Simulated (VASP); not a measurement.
## Electronic structure of TlIO3 in real space

```
Tl I O
1.0
     6.30159    0.00000    0.00000
    -3.15079    5.45733    0.00000
     0.00000    0.00000    7.96630
Tl I O
3 3 9
Direct
  0.00000 0.00000 0.00875
  0.66667 0.33333 0.34208
  0.33333 0.66667 0.67542
  0.33333 0.66667 0.16853
  0.00000 0.00000 0.50187
  0.66667 0.33333 0.83520
  0.62759 0.81380 0.27569
  0.29426 0.14713 0.60903
  0.96093 0.48046 0.94236
  0.18620 0.81380 0.27569
  0.85287 0.14713 0.60903
  0.51954 0.48046 0.94236
  0.18620 0.37241 0.27569
  0.85287 0.70574 0.60903
  0.51954 0.03907 0.94236
```

Space group R3m; a structure from a database of computed crystals, not necessarily the ambient phase.

These are results of Kohn-Sham DFT of a periodic cell, r2SCAN, VASP PAW PBE potentials, recommended (VASP), not measurements.

The density is the valence pseudo-density of a PAW calculation; it isn't the true density close to the nuclei.

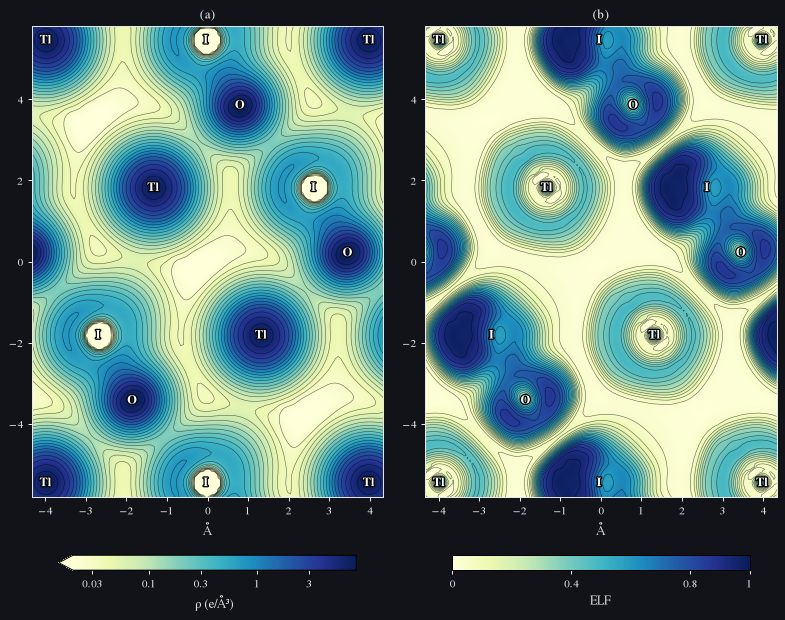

Figure 1. (a) valence electron density; (b) electron localisation function on the (110) plane of the conventional cell.

Interpret the plot.

Answer. The section cuts through Tl, I and O sites. I–O (1.82 Å): the density is about 1.1 e/Å³ at the midpoint; the ELF peaks at about 0.75 between the atoms. Tl–O (2.94 Å): the density is about 0.13 e/Å³ at the midpoint; the ELF is about 0.10 at the midpoint (no localised pair shows between them). Between the atoms the lowest density in this plane is 0.02 e/Å³. The ELF also peaks beside I, away from the bonds: lone-pair regions.

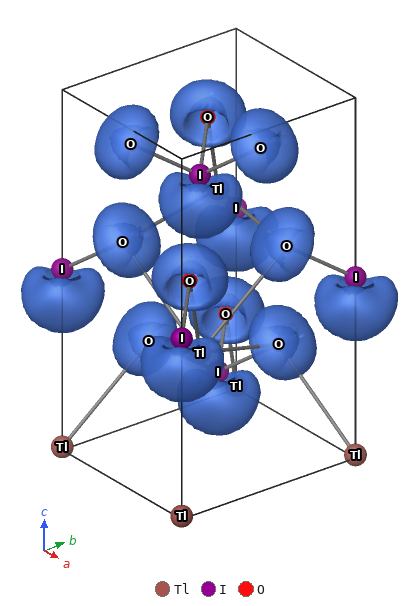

Figure 2. Isosurface of the ELF at 0.8 (blue), seen slightly off an axis. Only the valence region is drawn (cores and ρ < 0.01 e/Å³ removed). Sticks mark near contacts.

Describe the localisation domains.

Answer. At this value the surface marks out three lobes on I, pointing away from the bonds (lone pairs) and nine regions wrapped around O (the valence shell of each), counted in one cell of 15 atoms. Regions shared between cells count once.

Does the calculation give a band gap?

Answer. It is gapped, with a Kohn–Sham gap of 3.1 eV on the k-point mesh, an upper bound to the gap of this method.

The r2SCAN single point behind this (5 atoms in its input) took 87 s (wall time) on one MPI rank of AMD EPYC 9R45 (Zen 5). The command was `mpirun -np 1 vasp_std > vasp.out`. The host was shared with other jobs, which can slow a run.
